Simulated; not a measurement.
**Mg: 9 runs along one coordinate**

System: Mg (2 atoms in the cell).
Method: DFT PBE, scalar-relativistic, plane waves, PAW, no spin polarisation.

The 9 runs differ only in the geometry, by a strain of the cell at fixed fractional positions. Against run 5, the strain is εxx = η. The structure derives from an entry of the Crystallography Open Database.

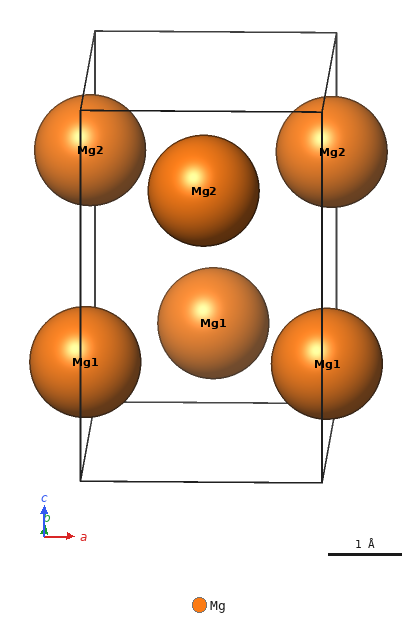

Figure 1. The structure of run 5 (spheres-only view of the cell 2 times as large as that of the calculation, set on its symmetry axes, seen at an oblique angle; atoms are numbered from 1 in the order of the input). An atom can appear more than once, as a periodic image.

## Input of run 5
```yaml
crystal:
  lattice:
    - [3.329619215, 0.0, 0.0]
    - [-1.6648096075, 2.7793106748, 0.0]
    - [0.0, 0.0, 5.21033]
  atoms:
    - { symbol: Mg, position: [0.3333333333, 0.6666666667, 0.25] }
    - { symbol: Mg, position: [0.6666666667, 0.3333333333, 0.75] }
basis:
  ecutwfc: 420
kpoints:
  mp_grid: { grid: [18, 18, 10] }
hamiltonian:
  xc: pbe
scf:
  occupations: { method: gaussian, width: 0.15 }
output:
  forces: true
  stress: true
  eigenvalues: true
```

Command:
```bash
dft run input.yaml --threads 1 --pin off --max-ram 2560MiB --backend cpu --events-out ev --progress --plain --runs-dir out
```

Run 2 differs from it as follows:
```diff
-    - [3.329619215, 0.0, 0.0]
-    - [-1.6648096075, 2.7793106748, 0.0]
+    - [2.8482284851, 0.0, 0.0]
+    - [-1.4241142425, 2.7793106748, 0.0]
```

## Results, with one run withheld

```csv
run,strain parameter η (%),"free energy per atom, from the lowest run given (meV)",pressure (GPa)
1,−18.0723,160.39,8.79
2,−14.4578,?,?
3,−10.8434,22.41,3.00
4,−7.2289,0.00,1.06
5,0.0000,3.01,−1.56
6,3.6145,19.90,−2.43
7,7.2289,42.50,−3.09
8,9.0313,55.33,−3.36
9,10.8434,69.17,−3.59
```

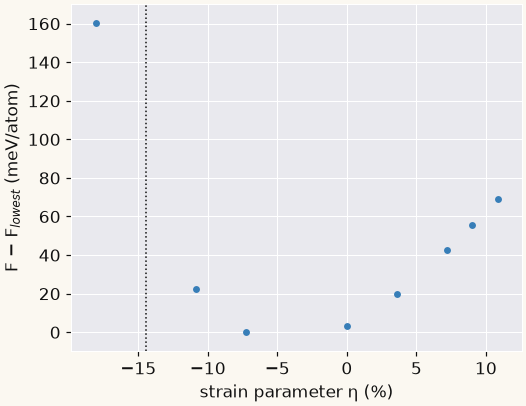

Figure 2. Free energy per atom of the runs given; the dotted line marks run 2.

Estimate the energy of run 2 from the others.

A cubic polynomial in the coordinate, fitted to the 8 runs given, misses them by at most 2.43 meV per atom. With x = η + 0.6783, it reads F = −1.2968 + 3.5889 x + 0.41907 x² − 0.01839 x³ (meV per atom). At run 2 it gives 76.94 meV per atom, and the run itself gives 71.96. The fit has its minimum at η = −4.1616 %. The fit misses that run by 4.98 meV per atom.

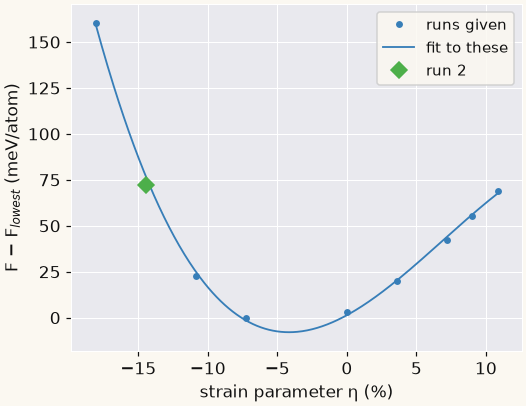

Figure 3. The fit and the withheld run.

## Output, shortened to warnings, some set-up lines, iterations and results (run 2)
```
Basis set: ecut = 420 eV, 809 PW (Γ), exchange–correlation on 40×48×72 points (8 copies of the dense FFT grid, shifted against one another)
Symmetry: 8 space group operations
k-points: 546 of 3240
Initial density: superposition of atomic densities (neutral atoms: chi_scale 0, normalization atom), corrected by the library's trained network
[...]
SCF iter   1: F=—  HF=-3847.455545 eV  |F-HF|=—  |Δ(HF+E_count)|=         —  Δρ=8.05e-4  dr2=3.05e-4  ethr=1.77e-3  ⟨swp⟩=5.0  Hψ=37649  notcnv=0
SCF iter   2: F=—  HF=-3847.455300 eV  |F-HF|=—  |Δ(HF+E_count)|=   2.45e-4  Δρ=5.50e-4  dr2=1.51e-4  ethr=1.52e-6  ⟨swp⟩=3.1  Hψ=17743  notcnv=0
SCF iter   3: F=—  HF=-3847.455295 eV  |F-HF|=—  |Δ(HF+E_count)|=   5.21e-6  Δρ=2.16e-4  dr2=1.66e-5  ethr=7.57e-7  ⟨swp⟩=2.4  Hψ=12132  notcnv=0
SCF iter   4: F=—  HF=-3847.455309 eV  |F-HF|=—  |Δ(HF+E_count)|=   1.43e-5  Δρ=1.07e-4  dr2=4.26e-6  ethr=8.32e-8  ⟨swp⟩=1.0  Hψ=7637  notcnv=0
SCF iter   5: F=—  HF=-3847.455307 eV  |F-HF|=—  |Δ(HF+E_count)|=   1.58e-6  Δρ=2.47e-5  dr2=2.17e-7  ethr=2.13e-8  ⟨swp⟩=2.0  Hψ=11935  notcnv=0
SCF iter   6: F=-3847.455307 eV  HF=-3847.455307 eV  |F-HF|=6.82e-11  |Δ(HF+E_count)|=   7.68e-8  Δρ=8.02e-7  dr2=1.35e-10  ethr=5.00e-10  ⟨swp⟩=4.1  Hψ=22367  notcnv=0
SCF 1 converged in 6 iterations: F = -3847.455307 eV  dr2 = 1.35e-10
SCF converged after 6 iterations
Free energy (F): -3847.455307 eV
Harris-Foulkes:  -3847.455307 eV  (|F-HF|=6.82e-11)
Internal energy: -3847.447844 eV  (E = F + TS)
E sigma→0 (E₀):  -3847.451575 eV
Entropy (-TS):   -0.007464 eV (-3.732 meV/atom)
Fermi energy:    6.540105 eV
--- Per-component energies (eV) ---
  E_band       = -694.797231
  E_kinetic    = 151.229958
  E_local      = -3160.112313  (includes V_loc(G=0)·N_el)
  E_nonlocal   = 191.482939
  E_hartree    = 1126.125056
  E_xc         = -57.757140
  E_vxc        = -74.553943  (∫ρ·V_xc dr)
  E_paw        = -584.391325  (= ΣΔE_a)
  E_vpaw       = -55.094439  (= ΣTr[D̂ρ^β])
  E_aug_tail   = -0.000006  (compensation charges beyond the density's cutoff)
  E_ewald      = -1514.025011
  E_smearing   = -0.007464  (= −TS)
  E_closure    = -0.000000  (closes the sum)
  Σ components = -3847.455307   (vs F -3847.455307, Δ=0.00e0)
--- Forces (eV/Å), atoms counted from 1 ---
  atom   1  Mg     0.00000000     0.10563782    -0.00000000
  atom   2  Mg    -0.00000000    -0.10563782     0.00000000
  max |Σ_I F_I| component: 0.00e0 eV/Å
--- Stress (GPa, compression-positive) ---
       12.393224      -0.000000      -0.000000
       -0.000000       2.106668       0.000000
       -0.000000       0.000000       2.074634
  P = ⅓ Tr σ = 5.5248 GPa (55.248 kbar)
```

Run times: 9 timed runs behind this (PBE single point; inputs of 2 atoms) needed 7.4 to 12 s of wall time each (median 9.1 s), on one thread of virtual AMD Turin (Zen 5). The hosts were shared, so the times are rough. The program was a development build.
